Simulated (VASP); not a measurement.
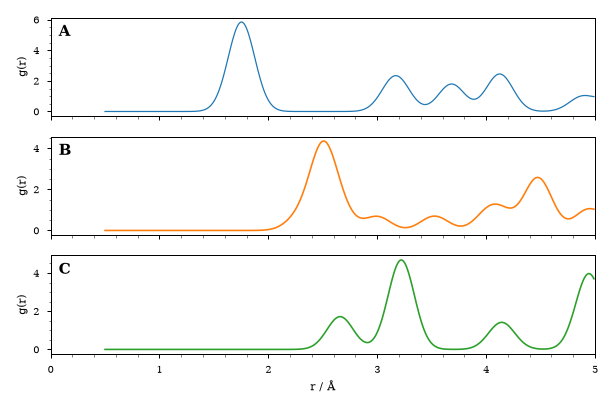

Partial pair correlation functions g(r) computed from the static structure of SiO₂, each distance broadened by a Gaussian of σ = 0.12 Å. Structure used: coordinates from a relaxation with VASP Kohn-Sham DFT of a periodic cell, LDA, VASP PAW LDA potentials, recommended in VASP 6.6.1.

```
Si O
1.0
     4.15439    0.00000    0.00000
     0.00000    4.15439    0.00000
     0.00000    0.00000    2.66606
Si O
2 4
Cartesian
  0.0000 0.0000 0.0000
  2.0772 2.0772 1.3330
  3.3458 0.8086 1.3330
  1.2686 1.2686 0.0000
  0.8086 3.3458 1.3330
  2.8858 2.8858 0.0000
```

Assign each lettered curve to its atom pair.

Answer. panel A is Si–O (first distance 1.76 Å); panel B is O–O (first distance 2.29 Å); panel C is Si–Si (first distance 2.67 Å).

Give the first two coordination shells of each pair (distances closer than 0.12 Å counted as one shell; neighbours averaged over all atoms of the first element).

Answer.
```
 pair  first shell (Å)  neighbours in it  second shell (Å)  neighbours in the second
 Si–O        1.76–1.79        6 O per Si         3.15–3.21                         8
  O–O             2.29         1 O per O              2.51                         8
Si–Si             2.67       2 Si per Si              3.23                         8
```

The LDA cell relaxation behind this (6 atoms in its input) took 40 s of wall time on 2 MPI ranks of Intel Xeon Platinum 8559C (Emerald Rapids). Launch command: `mpirun -np 2 vasp_std > vasp.out`. The host was shared, so the time is rough.
